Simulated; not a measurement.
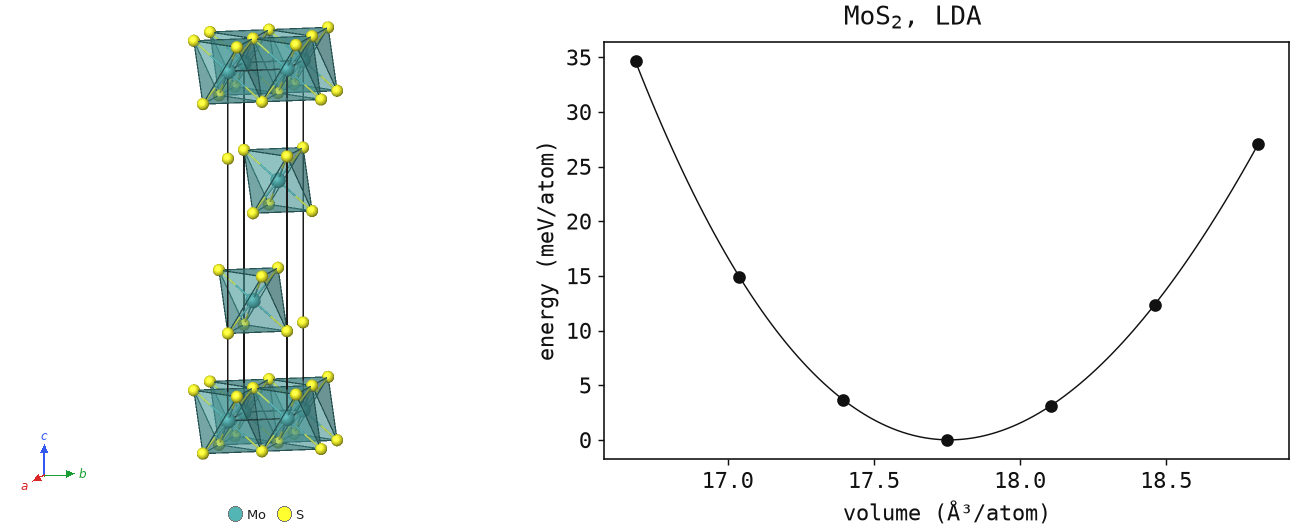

The picture above shows the energy against volume for MoS₂, space group R-3m (No. 166). The conventional cell is drawn beside the plot.

Cell as given: a = 6.383 Å, b = 6.383 Å, c = 6.383 Å, α = 28.76°, β = 28.76°, γ = 28.76°; 3 atoms.

How it was computed, with an electronic-structure code: plane-wave DFT, no spin polarisation; energies at scaled volumes of the given cell, shape and fractions fixed, counted from the fit's minimum, third-order Birch-Murnaghan fit. Level: LDA.

k mesh 10×10×10; occupations Fermi–Dirac; smearing width 0.05 eV; potentials built-in PAW; wave cutoff 420 eV; density cutoff 1680 eV.

This calculation gives: equilibrium volume 17.76 Å³/atom and bulk modulus 153 GPa.

Now the level changes from LDA to PBEsol. The second calculation uses k mesh 10×10×10. What happens?

The equilibrium volume rises from 17.76 to 18.09 Å³/atom (+1.9 %) and the bulk modulus falls from 153 to 145 GPa (−5.2 %).

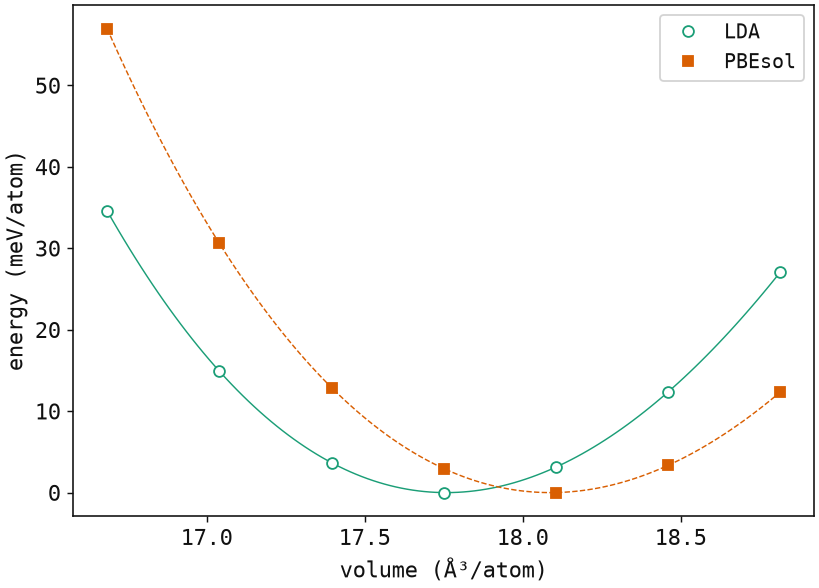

The two results together.

For both, limits of the calculation: the atomic fractions, and in a volume scan the shape, are frozen while scaling, which makes layered, chain and framework solids too stiff.

V0 and the bulk modulus come from third-order Birch–Murnaghan fits.

Wall time of the runs with 3 atoms in the input: LDA single point (7 runs), 3.8 to 6.9 s each; PBEsol single point (7 runs), 4.4 to 7.1 s each; LDA equation of state, 33 s; PBEsol equation of state, 37 s. They ran on one thread of Intel Xeon at 2.3 GHz. The times give a sense of scale, and aren't a controlled comparison. The hosts were shared with other jobs. The program was a development build.
